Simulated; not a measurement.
Take the following structure.

```xyz
8
Lattice="2.4589 0.0000 0.0000 0.0000 4.2588 0.0000 0.0000 0.0000 7.3826" Properties=species:S:1:pos:R:3 pbc="T T T"
C     1.2294    2.8393    0.0000
C     1.2294    1.4195    0.0000
C     1.2294    0.7099    3.6913
C     1.2294    3.5489    3.6913
C     0.0000    2.8393    3.6913
C     0.0000    1.4195    3.6913
C     0.0000    0.7099    0.0000
C     0.0000    3.5489    0.0000
```

> What crystal do these data define?

The element is carbon. The lattice is face-centred orthorhombic and the space group Fmmm (No. 69). The cell holds eight atoms. The C atoms are each bonded to three C in a trigonal planar arrangement at 1.42 Å. The contacts within bonding distance build C layers parallel to (001).

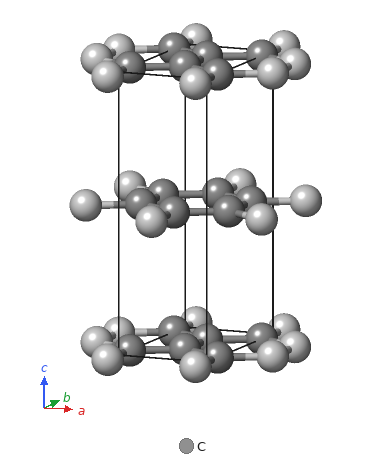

Ball-and-stick representation of a periodic structure, projected slightly off an axis. The wireframe shows the conventional unit cell. The bonded neighbours beyond the faces are included, in fainter colours.

Provenance: a structure based on an entry of the Crystallography Open Database. It is drawn as it came out of a relaxation with the program, DFT PBEsol, scalar-relativistic, plane waves, PAW.

Time and hardware: a run of the PBEsol cell relaxation behind this (2 atoms in its input) took 7.2 s of wall time on one thread of Intel Xeon Platinum 8488C (Sapphire Rapids), with a peak memory of 0.44 GiB. Command: `dft run input.yaml --threads 1 --pin off --max-ram 2560MiB --backend cpu --events-out ev --progress --plain --runs-dir out`. The host was shared, and the program was a development build.
